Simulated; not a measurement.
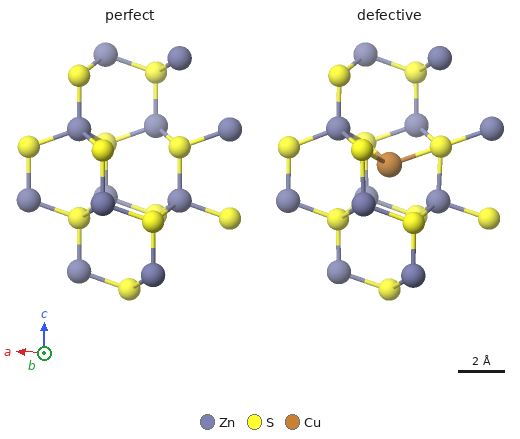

Left: perfect ZnS. Right: the same region with one point defect, after relaxing the atoms in a supercell of 42 sites. A ball-and-stick model of the atoms within 5.4 Å of one point, in a slice 4.2 Å thick across the line of sight, seen from a free direction.

Level of theory: DFT PBE, scalar-relativistic, plane waves, PAW. Settings: plane-wave cutoff 420 eV; k-point mesh 2 × 2 × 2; occupations gaussian; smearing width 0.01 eV; collinear spin. The cell is small and the k-mesh coarse, so the numbers are rough. The axes drawn are those of the host's conventional cell.

Q: Which defect is it?

A: An extra copper atom is put between the host's atoms (an interstitial).

The charge state of the cell is 0.

Q: How does the lattice respond?

A: The Cu atom starts with 4 S at 2.49 to 2.93 Å, 4 Zn at 2.49 to 2.93 Å around its place and ends with 3 S at 2.41 Å, 6 Zn at 2.69 to 2.77 Å. Of the host's atoms, a zinc atom moves furthest from its site, by 0.09 Å. The Cu atom itself moves about 0.40 Å from where it was put, the exact value depending on how a shift of the host is counted. Relaxing the atoms from the host's sites lowers the energy by 0.23 eV. At a tolerance of 0.02 Å the relaxed supercell has space group R3.

Wall times, where recorded: PBE single point (42 atoms), 11 s on 4 threads of Intel Xeon 6975P-C (Granite Rapids); PBE relaxation (43 atoms), 11 min on 4 threads of Arm Neoverse V2. Launch command: `dft run input.yaml --threads 4 --pin off --max-ram 6144MiB --backend cpu --events-out ev --progress --plain --runs-dir out`. This isn't a like-for-like benchmark. The machines were shared with other jobs. The program was a development build.
